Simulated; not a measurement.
WSe$_{2}$: field-gradient calculation (part 2 of 2)

WSe$_{2}$ (P6₃/mmc, 6 atoms in the cell); DFT, PBE, PAW with the program's default frozen-core files, scalar-relativistic, no spin polarisation; cutoff 420 eV, 11×11×3 k-mesh, Fermi–Dirac smearing of 0.08 eV. The structure derives from an entry of the Crystallography Open Database. It belongs to a series of runs on one base structure; here: zz strain of +2 %, PAW files.

Geometry of the input (Å; fractional positions):
```
3.2900  0.0000  0.0000
-1.6450  2.8492  0.0000
0.0000  0.0000  13.2294
W  0.3333  0.6667  0.2500
W  0.6667  0.3333  0.7500
Se 0.3333  0.6667  0.6210
Se 0.6667  0.3333  0.1210
Se 0.3333  0.6667  0.8790
Se 0.6667  0.3333  0.3790
```

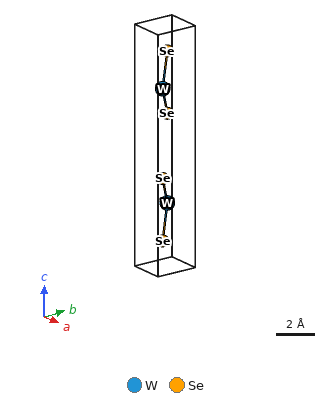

The input geometry (ball-and-stick view of the cell of the calculation, seen slightly off an axis).

**File rho_z.tsv, continued**
```
6.173720	8.933513e-2
6.320713	6.401990e-2
6.467707	4.999281e-2
6.614700	4.564137e-2
6.761693	4.999281e-2
6.908687	6.401990e-2
7.055680	8.933513e-2
7.202673	1.291839e-1
7.349667	1.852485e-1
7.496660	2.672169e-1
7.643653	4.166714e-1
7.790647	7.158936e-1
7.937640	1.239770e0
8.084633	1.845620e0
8.231627	2.095891e0
8.378620	1.761475e0
8.525613	1.172556e0
8.672607	7.299524e-1
8.819600	5.134649e-1
8.966593	4.433754e-1
9.113587	4.679064e-1
9.260580	5.755555e-1
9.407573	7.528370e-1
9.554567	9.429726e-1
9.701560	1.076739e0
9.848553	1.133495e0
9.995547	1.133495e0
10.142540	1.076739e0
10.289533	9.429726e-1
10.436527	7.528370e-1
10.583520	5.755555e-1
10.730513	4.679064e-1
10.877507	4.433754e-1
11.024500	5.134649e-1
11.171493	7.299524e-1
11.318487	1.172556e0
11.465480	1.761475e0
11.612473	2.095891e0
11.759467	1.845620e0
11.906460	1.239770e0
12.053453	7.158936e-1
12.200447	4.166714e-1
12.347440	2.672169e-1
12.494433	1.852485e-1
12.641427	1.291839e-1
12.788420	8.933513e-2
12.935413	6.401990e-2
13.082407	4.999281e-2
```

**File v_z.tsv**
```
# z_ang	v_es[eV]	v_tot[eV]
# format = dft-planar-average/11
# xc	pbe
# density_cutoff_ev	1680
# datasets	W=:simpson_from_first_knot:soft	Se=:simpson_from_first_knot:soft
# lattice	3.289998450	-0.000000000	0.000000000
# lattice	-1.644999225	2.849222237	0.000000000
# lattice	0.000000000	0.000000000	13.229400000
# sites	6
# site	74	0.000000000	1.899481491	3.307350000
# site	74	1.644999225	0.949740745	9.922050000
# site	34	0.000000000	1.899481491	8.215457400
# site	34	1.644999225	0.949740745	1.600757400
# site	34	0.000000000	1.899481491	11.628642600
# site	34	1.644999225	0.949740745	5.013942600
0.000000	1.651003e1	1.109435e1
0.146993	1.641928e1	1.085107e1
0.293987	1.612990e1	1.011611e1
0.440980	1.558759e1	8.945455e0
0.587973	1.463409e1	7.226289e0
0.734967	1.298387e1	4.684577e0
0.881960	1.099656e1	1.799170e0
1.028953	9.445943e0	-6.050898e-1
1.175947	8.520500e0	-2.356489e0
1.322940	7.999337e0	-3.619027e0
1.469933	7.689813e0	-4.482691e0
1.616927	7.500212e0	-4.977132e0
1.763920	7.352615e0	-5.172768e0
1.910913	7.204518e0	-5.157398e0
2.057907	7.038732e0	-5.048757e0
2.204900	6.948038e0	-4.900302e0
2.351893	6.883178e0	-4.883369e0
2.498887	6.240942e0	-5.654165e0
2.645880	4.432740e0	-7.858136e0
2.792873	1.836756e0	-1.108175e1
2.939867	-7.062201e-1	-1.429876e1
3.086860	-2.666720e0	-1.679325e1
3.233853	-3.723859e0	-1.813820e1
3.380847	-3.723859e0	-1.813820e1
3.527840	-2.666720e0	-1.679325e1
3.674833	-7.062201e-1	-1.429876e1
3.821827	1.836756e0	-1.108175e1
3.968820	4.432740e0	-7.858136e0
4.115813	6.240942e0	-5.654165e0
4.262807	6.883178e0	-4.883369e0
4.409800	6.948038e0	-4.900302e0
4.556793	7.038732e0	-5.048757e0
4.703787	7.204518e0	-5.157398e0
4.850780	7.352615e0	-5.172768e0
4.997773	7.500212e0	-4.977132e0
5.144767	7.689813e0	-4.482691e0
5.291760	7.999337e0	-3.619027e0
5.438753	8.520500e0	-2.356489e0
5.585747	9.445943e0	-6.050898e-1
5.732740	1.099656e1	1.799170e0
5.879733	1.298387e1	4.684577e0
6.026727	1.463409e1	7.226289e0
6.173720	1.558759e1	8.945455e0
6.320713	1.612990e1	1.011611e1
6.467707	1.641928e1	1.085107e1
6.614700	1.651003e1	1.109435e1
6.761693	1.641928e1	1.085107e1
6.908687	1.612990e1	1.011611e1
7.055680	1.558759e1	8.945455e0
7.202673	1.463409e1	7.226289e0
7.349667	1.298387e1	4.684577e0
7.496660	1.099656e1	1.799170e0
7.643653	9.445943e0	-6.050898e-1
7.790647	8.520500e0	-2.356489e0
7.937640	7.999337e0	-3.619027e0
8.084633	7.689813e0	-4.482691e0
8.231627	7.500212e0	-4.977132e0
8.378620	7.352615e0	-5.172768e0
8.525613	7.204518e0	-5.157398e0
8.672607	7.038732e0	-5.048757e0
8.819600	6.948038e0	-4.900302e0
8.966593	6.883178e0	-4.883369e0
9.113587	6.240942e0	-5.654165e0
9.260580	4.432740e0	-7.858136e0
9.407573	1.836756e0	-1.108175e1
9.554567	-7.062201e-1	-1.429876e1
9.701560	-2.666720e0	-1.679325e1
9.848553	-3.723859e0	-1.813820e1
9.995547	-3.723859e0	-1.813820e1
10.142540	-2.666720e0	-1.679325e1
10.289533	-7.062201e-1	-1.429876e1
10.436527	1.836756e0	-1.108175e1
10.583520	4.432740e0	-7.858136e0
10.730513	6.240942e0	-5.654165e0
10.877507	6.883178e0	-4.883369e0
11.024500	6.948038e0	-4.900302e0
11.171493	7.038732e0	-5.048757e0
11.318487	7.204518e0	-5.157398e0
11.465480	7.352615e0	-5.172768e0
11.612473	7.500212e0	-4.977132e0
11.759467	7.689813e0	-4.482691e0
11.906460	7.999337e0	-3.619027e0
12.053453	8.520500e0	-2.356489e0
12.200447	9.445943e0	-6.050898e-1
12.347440	1.099656e1	1.799170e0
12.494433	1.298387e1	4.684577e0
12.641427	1.463409e1	7.226289e0
12.788420	1.558759e1	8.945455e0
12.935413	1.612990e1	1.011611e1
13.082407	1.641928e1	1.085107e1
```

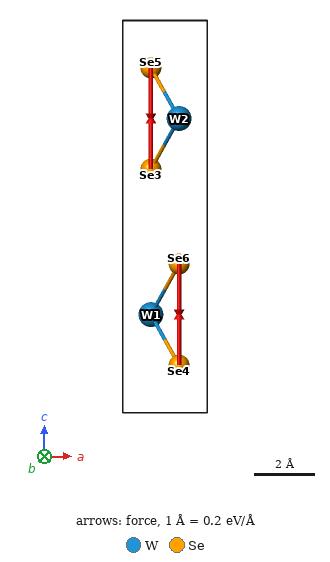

Forces on the atoms as red arrows (ball-and-stick view of the cell of the calculation, along the b axis; atoms are numbered from 1 in the order of the input). The largest act on all 4 Se atoms (0.37 eV/Å). The geometry is not a stationary point of this energy.

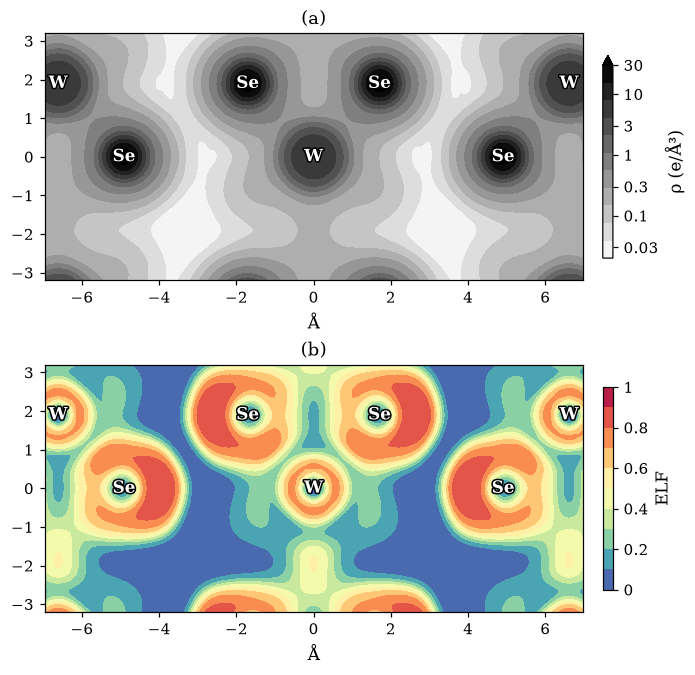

(a) valence pseudo-density; (b) electron localisation function on the (110) plane of the conventional cell. W–Se (2.55 Å): ρ is about 0.53 e/Å³ halfway; the ELF is about 0.55 at the midpoint. Away from the nuclei the density in this plane falls to 0.02 e/Å³ at its lowest. The strong features right at W lie inside the PAW spheres (semicore, d or f shells) and say nothing about bonding. The plotted fields are those of the smooth pseudo-waves, so they aren't physical inside the PAW spheres.

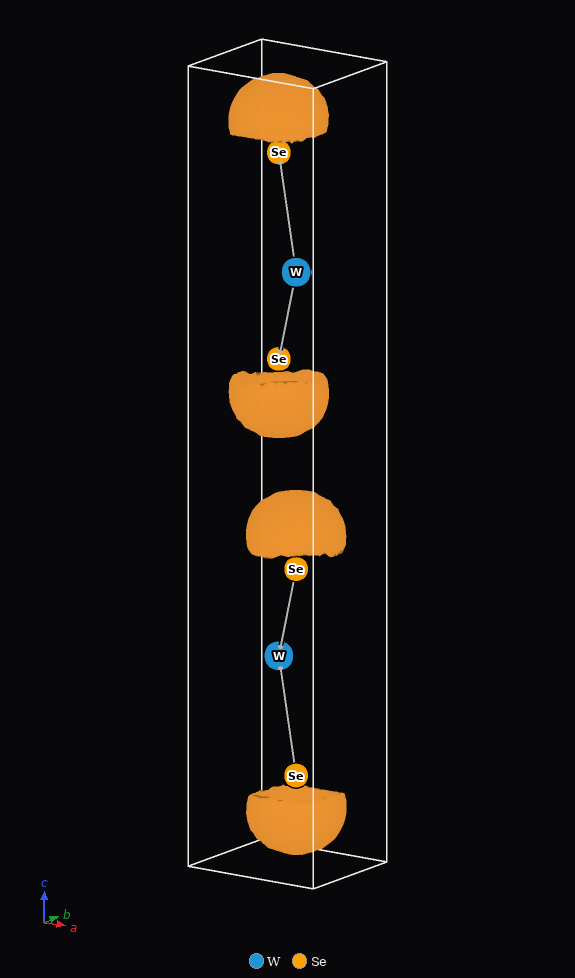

Isosurface of the electron localisation function at 0.8 (orange), seen slightly off an axis. Core shells and regions of very low density are left out. Sticks mark near contacts. The outline is the cell set on symmetry axes. Along the contacts the grid gives the following. W–Se (2.55 Å): the ELF is about 0.55 at the midpoint.

**Key numbers**

| quantity | value |
| --- | --- |
| outcome | converged |
| space group (tolerance 0.01 Å) | P6₃/mmc (194) |
| electrons treated | 92 |
| free energy | −42649.2339 eV |
| Fermi energy | 12.962 eV |
| pressure | 0.62 GPa |
| field gradient V_zz (10²¹ V/m²) | W −15.00, W −15.00, Se −6.46, Se −6.46, Se −6.46, Se −6.46 |
| largest force (length of the vector) | 0.369 eV/Å |
| hardware | 2 threads of Arm Neoverse V1, 24 GiB of memory available, shared host |
| wall time | 10 s (CPU time 19 s) |
| peak memory | 0.57 GiB |

**Remarks**

Warnings of the run: the field gradients leave out spin–orbit coupling. Spin–orbit coupling is left out, which matters for W.
